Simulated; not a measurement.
Here is a crystal structure:

```cif
data_structure
_symmetry_space_group_name_H-M 'P 1'
_symmetry_Int_Tables_number 1
_cell_length_a 3.6743
_cell_length_b 3.6743
_cell_length_c 3.6743
_cell_angle_alpha 90.000
_cell_angle_beta 90.000
_cell_angle_gamma 90.000
_cell_volume 49.60
loop_
_atom_site_label
_atom_site_type_symbol
_atom_site_fract_x
_atom_site_fract_y
_atom_site_fract_z
_atom_site_occupancy
B1 B 0.00000 0.00000 0.00000 1
N1 N 0.25000 0.25000 0.25000 1
B2 B 0.00000 0.50000 0.50000 1
N2 N 0.25000 0.75000 0.75000 1
B3 B 0.50000 0.00000 0.50000 1
N3 N 0.75000 0.25000 0.75000 1
B4 B 0.50000 0.50000 0.00000 1
N4 N 0.75000 0.75000 0.25000 1
```

Characterise the structure given above.

Answer. Formula: BN. Its lattice is face-centred cubic, its space group F-43m (No. 216). Among the common structure types it is zinc blende (sphalerite type). Cell content 4 B, 4 N; Z = 4. The polyhedra are BN4 tetrahedra; they share corners. B is linked to four N in a tetrahedral arrangement at 1.59 Å. Around each N lie four B in a tetrahedral arrangement at 1.59 Å. The bonds build a three-dimensional framework.

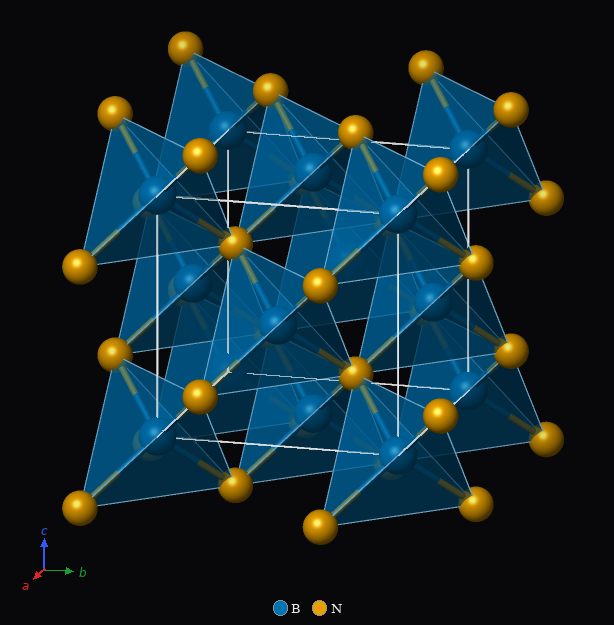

An orthographic polyhedral view of the structure, slightly off an axis. The frame is the conventional unit cell; atoms at its boundary are shown with their periodic copies. A few atoms beyond the faces are included. Colours: boron blue, nitrogen orange.

It goes back to a structure as deposited in the Crystallography Open Database. The cell was then strained or its atoms displaced on purpose. It went into a calculation with the program.

At this level of theory the cell isn't at rest (stretched, at -14 GPa), so its distances can differ from those at equilibrium, the more so the softer the solid.

Time and hardware: the run behind this (2 atoms in its input) took 6.1 s of wall time on one thread (processor not recorded). The program was a development build.
